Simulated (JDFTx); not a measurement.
## CsBr: 7 runs along one coordinate

System: CsBr (2 atoms in the cell).
Method: Kohn-Sham DFT of a periodic cell, PBE, PseudoDojo-SR-PBE-0.5-standard, no spin polarisation (JDFTx 1.7.0 (patched build)).

The 7 runs differ only in the geometry, by an even scaling of the cell at fixed fractional positions. The structure derives from a Materials Project entry.

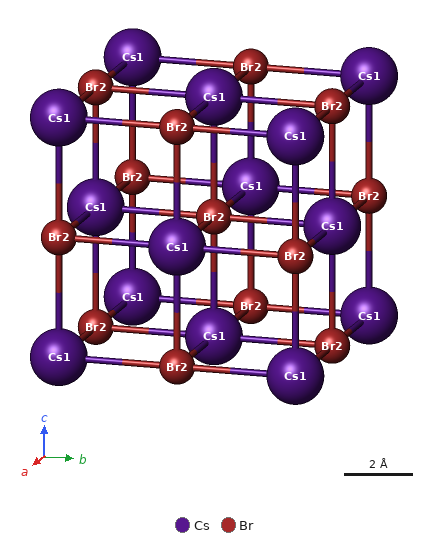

Figure 1. The structure of run 4 (ball-and-stick view of the cell 4 times as large as that of the calculation, set on its symmetry axes, seen slightly off an axis; atoms are numbered from 1 in the order of the input).

### Input of run 4
```
lattice \
    0.0000000000     6.9183535947     6.9183535947 \
    6.9183535947     0.0000000000     6.9183535947 \
    6.9183535947     6.9183535947     0.0000000000
coords-type Lattice
ion Cs     0.0000000000     0.0000000000     0.0000000000 1
ion Br     0.5000000000     0.5000000000     0.5000000000 1

ion-species pseudo/Cs.upf
ion-species pseudo/Br.upf
elec-cutoff 25
elec-ex-corr gga-PBE
kpoint-folding 6 6 6
elec-smearing Fermi 0.0018374661
elec-n-bands 14
electronic-SCF nIterations 100 energyDiffThreshold 1e-08
electronic-minimize nIterations 30 energyDiffThreshold 1e-7
forces-output-coords Cartesian

dump-name run.$VAR
dump End Ecomponents EigStats BandEigs Kpoints Forces Stress ElecDensity Dtot KEdensity
```

Command:
```bash
jdftx -c 1 -i CsBr.in -o CsBr.out
```

Run 2 differs from it as follows:
```diff
-    0.0000000000     6.9183535947     6.9183535947 \
-    6.9183535947     0.0000000000     6.9183535947 \
-    6.9183535947     6.9183535947     0.0000000000
+    0.0000000000     6.8248508679     6.8248508679 \
+    6.8248508679     0.0000000000     6.8248508679 \
+    6.8248508679     6.8248508679     0.0000000000
```

### Results, with one run withheld

| run | volume per atom (Å³) | free energy per atom, from the lowest run given (meV) | pressure (GPa) | gap on the mesh (eV) |
| --- | --- | --- | --- | --- |
| 1 | 46.125 | 13.87 | 1.14 | 4.50 |
| 2 | 47.107 | ? | ? | ? |
| 3 | 48.088 | 3.65 | 0.54 | 4.39 |
| 4 | 49.070 | 1.10 | 0.29 | 4.34 |
| 5 | 50.051 | 0.00 | 0.07 | 4.29 |
| 6 | 51.032 | 0.19 | −0.13 | 4.24 |
| 7 | 52.014 | 1.52 | −0.31 | 4.20 |

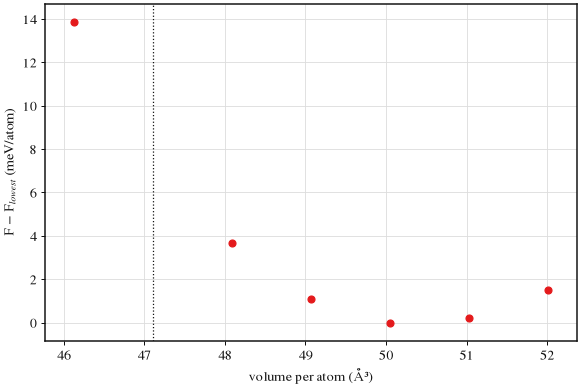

Figure 2. Free energy per atom of the runs given; the dotted line marks run 2.

What should run 2 give?

A cubic polynomial in V^(−2/3) (the Birch–Murnaghan form), fitted to the 6 runs given, misses them by under 0.01 meV per atom. With x = V^(−2/3) − 0.07434 Å⁻², it reads F = 0.66498 + 1428 x + 6.9771e+05 x² + 5.3622e+06 x³ (meV per atom). At run 2 it gives 7.83 meV per atom, and the run itself gives 7.84. The slope of the fit gives a pressure −dF/dV of 0.83 GPa there, and the run prints 0.82 GPa. The fit has its minimum at 50.386 Å³ per atom, where V d²F/dV² gives 10.3 GPa: the bulk modulus at this level, since symmetry fixes the shape and the positions. The gap on the mesh goes, without turning, from 4.50 eV in run 1 to 4.20 eV in run 7; run 2 has 4.44 eV. These are gaps of this functional on this mesh, which can miss the band edges; they aren't the measured gap.

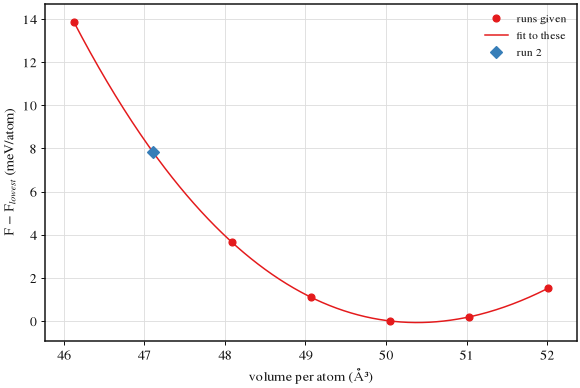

Figure 3. The fit and the withheld run.

### Some lines of the output (run 2)
```
[...]
unit cell volume = 635.784
     Etot =      -34.1082788687480374
        F =      -34.1082788687481511
	HOMO-LUMO gap: +0.163338
	Optical gap  : +0.163338 at state 0 ( [ +0.000000 +0.000000 +0.000000 ] spin 0 )
```

Notes on the run: WARNING: large normalization error in atomic orbital 2s (integral: 0.961980). Points of doubt noted for this run: empty levels loose.

Timing: 7 timed runs behind this (PBE equation of state; inputs of 2 atoms) took 69 to 72 s of wall time each (median 70 s), on one thread of Arm Neoverse V2. The hosts were shared with other jobs.
